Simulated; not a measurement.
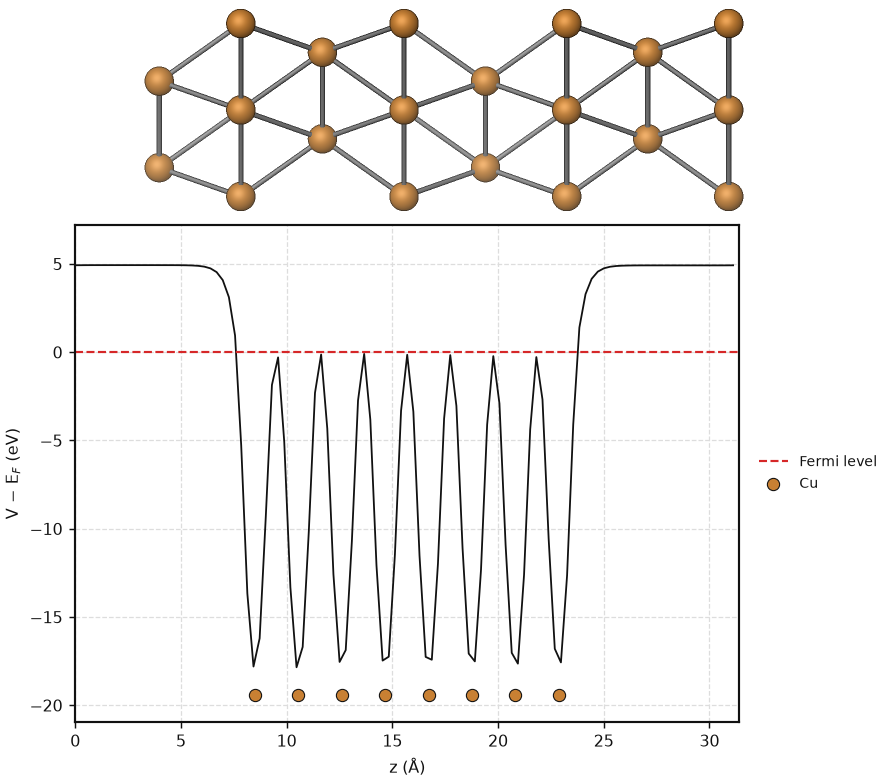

Write a caption with the findings.

Plane-averaged electrostatic potential energy of an electron across the slab; circles at the bottom mark the heights of the atoms (positions after relaxation). The structure is drawn too. System: a (001) slab cut from Cu (P6_3/mmc), 8 atoms in the cell. DFT PBEsol, scalar-relativistic, plane waves, PAW, no spin polarisation, 12×12×1 k mesh, 420 eV cutoff.

The work function is 4.92 eV on the top face and 4.93 eV on the bottom face. The two vacuum levels nearly agree, so the slab has next to no dipole along its normal. The outermost atoms are 14.4 Å apart, which leaves 17.0 Å of vacuum in a cell 31.4 Å high.

A run of the PBEsol relaxation behind this (8 atoms in its input) took 53 s (wall time) on 2 threads of Intel Xeon Platinum 8259CL (Skylake/Cascade Lake), with a peak memory of 0.68 GiB. The host was shared, and the program was a development build.
